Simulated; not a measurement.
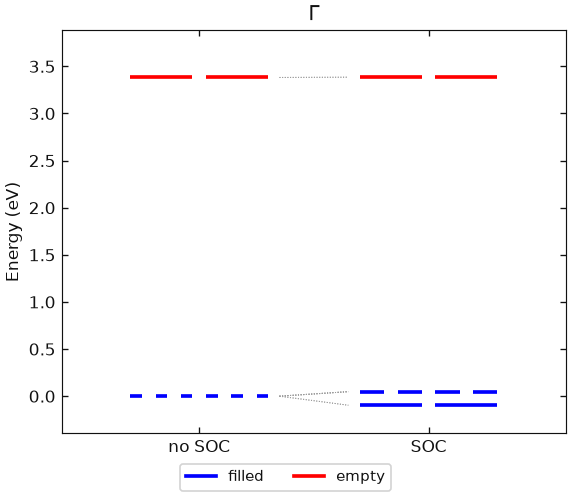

Levels at Γ, each bar one state with spin counted. Zero is the valence top without spin-orbit coupling, and the two sets are aligned on the mean of the six top valence states at Γ.

System: rocksalt BaS, space group Fm-3m, 2 atoms in the primitive cell; cubic a = 6.388 Å. Run without spin-orbit coupling: LDA, built-in PAW, 5×5×5 k mesh, 420 eV cutoff, fixed occupations. Run with it: LDA, built-in PAW, 5×5×5 k mesh, 420 eV cutoff, Fermi-Dirac smearing of 0.05 eV. Neither carries moments.

Question: How does spin-orbit coupling split the valence top at Γ?

Answer: The threefold valence top at Γ (six states with spin) splits into a fourfold level on top and a twofold one 0.14 eV below it, the split-off level.

Question: What happens to the direct gaps?

Answer: The vertical gap goes from 3.38 to 3.34 eV at Γ. A third of the splitting is 0.05 eV, which accounts for the change at Γ: the fourfold level rises by about that much.

The PAW data sets were made with another functional. LDA, GGA and most meta-GGA functionals understate gaps.

Wall time of the runs: LDA band structure with spin-orbit coupling (2 atoms), 5.9 s on 2 threads of Intel Xeon 6975P-C (Granite Rapids); LDA phonon run, 66 s on 2 threads of Arm Neoverse V2. The times give a sense of scale, and aren't a controlled comparison. The hosts were shared with other jobs. The program was a development build.
